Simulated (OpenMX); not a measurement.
## CaF2: 7 runs along one coordinate

System: CaF2 (3 atoms in the cell).
Method: Kohn-Sham DFT of a periodic cell, PBE, OpenMX 2013 PBE set, no spin polarisation (OpenMX 3.8.5).

The 7 runs differ only in the geometry, by an even scaling of the cell at fixed fractional positions. The structure derives from an entry of the Crystallography Open Database.

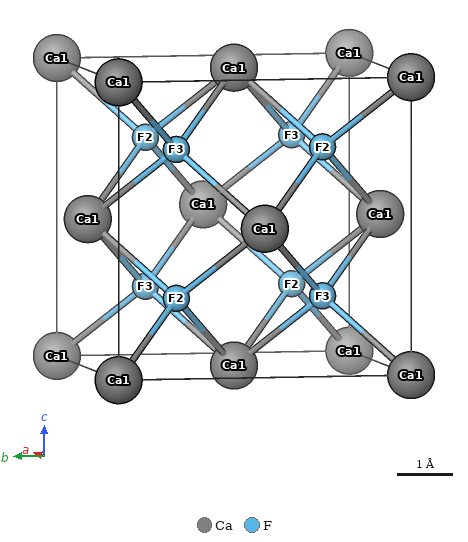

Figure 1. The structure of run 4 (ball-and-stick view of the cell 4 times as large as that of the calculation, set on its symmetry axes, seen at an oblique angle; atoms are numbered from 1 in the order of the input). An atom can appear more than once, as a periodic image.

## Input of run 4
```
System.CurrrentDirectory             ./
System.Name                          CaF2
DATA.PATH                            ./DFT_DATA13
level.of.stdout                      1
level.of.fileout                     0
Species.Number                       2
<Definition.of.Atomic.Species
  Ca  Ca9.0-s3p2d1           Ca_PBE13
  F   F6.0-s2p2d1            F_PBE13
Definition.of.Atomic.Species>

Atoms.Number                         3
Atoms.SpeciesAndCoordinates.Unit     FRAC
<Atoms.SpeciesAndCoordinates
    1  Ca    0.0000000000    0.0000000000    0.0000000000   5.000  5.000
    2  F     0.7500000000    0.7500000000    0.7500000000   3.500  3.500
    3  F     0.2500000000    0.2500000000    0.2500000000   3.500  3.500
Atoms.SpeciesAndCoordinates>

Atoms.UnitVectors.Unit               Ang
<Atoms.UnitVectors
     0.0000000000    2.7310000000    2.7310000000
     2.7310000000    0.0000000000    2.7310000000
     2.7310000000    2.7310000000    0.0000000000
Atoms.UnitVectors>

scf.XcType                           GGA-PBE
scf.SpinPolarization                 off
scf.ElectronicTemperature            580.226
scf.energycutoff                     400.0
scf.maxIter                          100
scf.EigenvalueSolver                 band
scf.Kgrid                            9 9 9
scf.Mixing.Type                      rmm-diisk
scf.Init.Mixing.Weight               0.05
scf.Min.Mixing.Weight                0.001
scf.Max.Mixing.Weight                0.3
scf.Mixing.History                   25
scf.Mixing.StartPulay                8
scf.criterion                        1.0e-8
MD.Type                              nomd
```

Command:
```bash
openmx CaF2.dat -nt 1 > CaF2.std
```

Run 6 has the same physical settings and fractional positions; its lattice vectors (Å) are:
```
   0.000000    2.766938    2.766938
   2.766938    0.000000    2.766938
   2.766938    2.766938    0.000000
```

## Results, with one run withheld

| run | volume per atom (Å³) | free energy per atom, from the lowest run given (meV) | gap on the mesh (eV) |
| --- | --- | --- | --- |
| 1 | 12.764 | 39.87 | 7.64 |
| 2 | 13.036 | 24.65 | 7.50 |
| 3 | 13.308 | 13.41 | 7.37 |
| 4 | 13.579 | 5.64 | 7.25 |
| 5 | 13.851 | 1.03 | 7.13 |
| 6 | 14.122 | ? | ? |
| 7 | 14.394 | 0.00 | 6.90 |

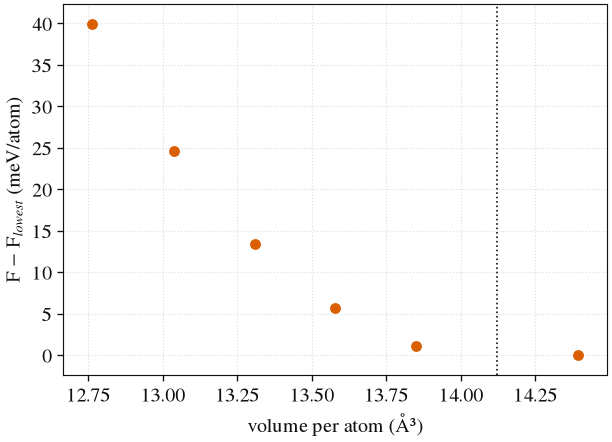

Figure 2. Free energy per atom of the runs given; the dotted line marks run 6.

What should run 6 give?

A cubic polynomial in V^(−2/3) (the Birch–Murnaghan form), fitted to the 6 runs given, misses them by at most 0.02 meV per atom. With x = V^(−2/3) − 0.17663 Å⁻², it reads F = 8.336 + 3119.7 x + 2.6901e+05 x² + 4.4378e+05 x³ (meV per atom). At run 6 it gives −0.75 meV per atom, and the run itself gives −0.78. The fit has its minimum at 14.173 Å³ per atom, where V d²F/dV² gives 76.5 GPa: the bulk modulus at this level, since symmetry fixes the shape and the positions. The gap on the mesh goes, without turning, from 7.64 eV in run 1 to 6.90 eV in run 7; run 6 has 7.01 eV. These are gaps of this functional on this mesh, which can miss the band edges; they aren't the measured gap.

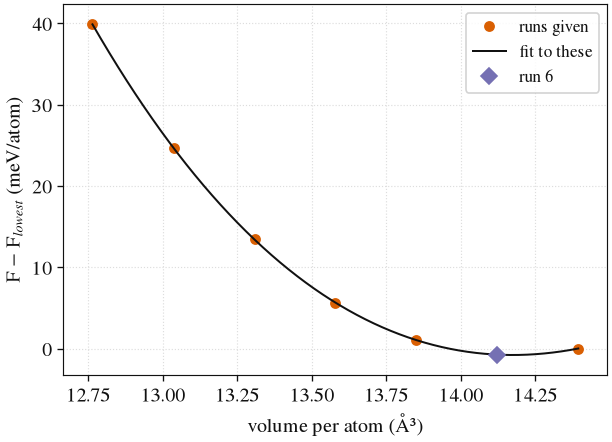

Figure 3. The fit and the withheld run.

## Some lines of the output (run 6)
```
[...]
  Cell_Volume =    285.907101484922 (Bohr^3)
        Total energy (Hartree) at MD = 1
   kloop=0
   kloop=1
   kloop=364
```

Notes: With a small basis of atomic orbitals these values can differ much from converged plane-wave results.

Cost: 7 timed runs behind this (PBE single point; inputs of 3 atoms) took 87 s to 1.8 min of wall time each (median 89 s), on one thread of Arm Neoverse V2. The hosts were shared, so the times are rough.
